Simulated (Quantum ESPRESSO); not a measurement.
**Ge: 7 runs along one coordinate**

System: Ge (Cmmm, 1 atom in the cell).
Method: Kohn-Sham DFT of a periodic cell, r2SCAN, SG15 PBE 1.2, no spin polarisation (Quantum ESPRESSO 7.5).

The 7 runs differ only in the geometry, by an even scaling of the cell at fixed fractional positions. The structure derives from a Materials Project entry.

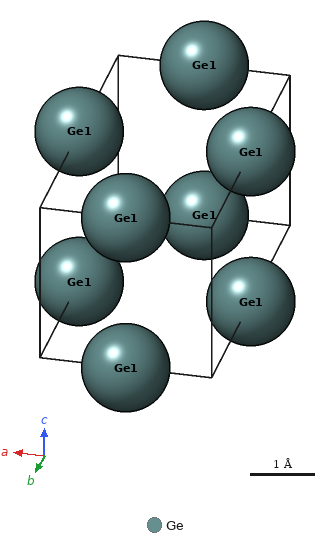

Figure 1. The structure of run 4 (spheres-only view of the cell 2 times as large as that of the calculation, set on its symmetry axes, seen at an oblique angle; atoms are numbered from 1 in the order of the input). An atom can appear more than once, as a periodic image.

## Input of run 4
```
&CONTROL
  calculation = 'scf'
  prefix = 'pwscf'
  outdir = './tmp'
  pseudo_dir = './pseudo'
  tprnfor = .true.
  tstress = .true.
  disk_io = 'nowf'
/
&SYSTEM
  ibrav = 0
  nat = 1
  ntyp = 1
  ecutwfc = 70
  nbnd = 13
  input_dft = 'r2scan'
  occupations = 'smearing'
  smearing = 'fd'
  degauss = 0.00367493
  nosym = .true.
  nr1 = 32
  nr2 = 32
  nr3 = 32
/
&ELECTRONS
  conv_thr = 1d-08
  electron_maxstep = 120
  mixing_beta = 0.5
/
ATOMIC_SPECIES
Ge    72.6300 Ge_ONCV_PBE-1.2.upf
CELL_PARAMETERS angstrom
   1.3971490000   -2.6005160000    0.0000000000
   1.3971490000    2.6005160000    0.0000000000
   0.0000000000    0.0000000000    2.6982310000
ATOMIC_POSITIONS crystal
Ge     0.5000000000    0.5000000000    0.0000000000
K_POINTS automatic
9 9 8 0 0 0
```

Command:
```bash
OMP_NUM_THREADS=1 mpirun -n 2 pw.x -nk 2 -in pw.in > pw.out
```

Run 6 differs from it as follows:
```diff
-   1.3971490000   -2.6005160000    0.0000000000
-   1.3971490000    2.6005160000    0.0000000000
-   0.0000000000    0.0000000000    2.6982310000
+   1.4155346479   -2.6347372402    0.0000000000
+   1.4155346479    2.6347372402    0.0000000000
+   0.0000000000    0.0000000000    2.7337381113
```

## Results, with one run withheld

| run | volume per atom (Å³) | free energy per atom, from the lowest run given (meV) | pressure (GPa) |
| --- | --- | --- | --- |
| 1 | 18.431 | 0.00 | −0.63 |
| 2 | 18.823 | 3.22 | −2.02 |
| 3 | 19.215 | 9.66 | −3.27 |
| 4 | 19.607 | 19.02 | −4.41 |
| 5 | 19.999 | 31.08 | −5.47 |
| 6 | 20.391 | ? | ? |
| 7 | 20.783 | 62.31 | −7.26 |

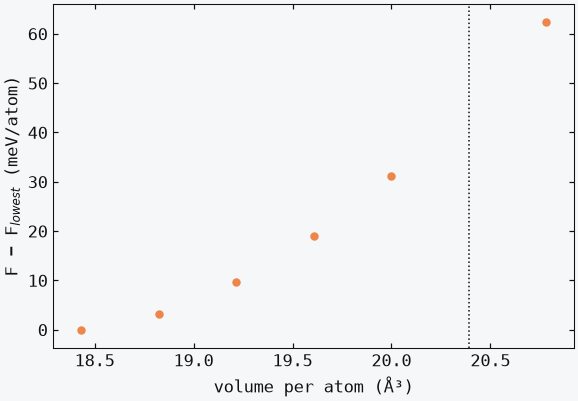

Figure 2. Free energy per atom of the runs given; the dotted line marks run 6.

What should run 6 give?

A cubic polynomial in V^(−2/3) (the Birch–Murnaghan form), fitted to the 6 runs given, misses them by at most 0.01 meV per atom. With x = V^(−2/3) − 0.13826 Å⁻², it reads F = 14.977 − 5205.6 x + 4.4946e+05 x² − 1.1245e+06 x³ (meV per atom). At run 6 it gives 45.58 meV per atom, and the run itself gives 45.60. The slope of the fit gives a pressure −dF/dV of −6.40 GPa there, and the run prints −6.42 GPa. The fit has no minimum inside this range.

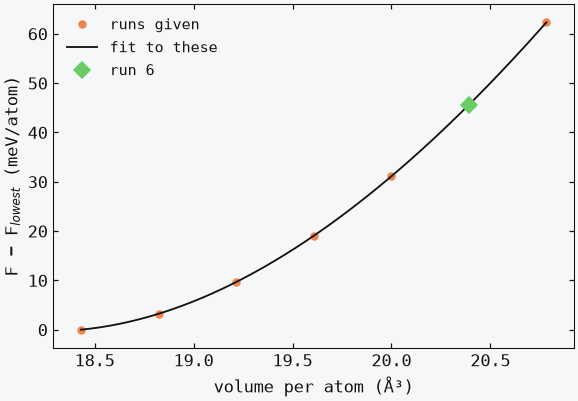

Figure 3. The fit and the withheld run.

## Some lines of the output (run 6)
```
[...]
     number of k points=   325  Fermi-Dirac smearing, width (Ry)=  0.0037
     total energy              =    -140.51982604 Ry
     total energy              =    -140.63761597 Ry
     total energy              =    -140.64452117 Ry
     total energy              =    -140.64488338 Ry
     total energy              =    -140.64498309 Ry
     total energy              =    -140.64498851 Ry
     total energy              =    -140.64498863 Ry
     total energy              =    -140.64498865 Ry
     the Fermi energy is    12.3321 ev
!    total energy              =    -140.64498865 Ry
     The total energy is F=E-TS. E is the sum of the following terms:
     Computing stress (Cartesian axis) and pressure
          total   stress  (Ry/bohr**3)                   (kbar)     P=      -64.19
```

Notes: Further notes kept with the run: potentials made for another functional. Points of doubt noted for this run: potentials made for another functional.

Timing: 7 timed runs behind this (r2SCAN single point) needed 1.7 min of wall time each, on 2 MPI ranks of Arm Neoverse V1. The hosts were shared with other jobs.
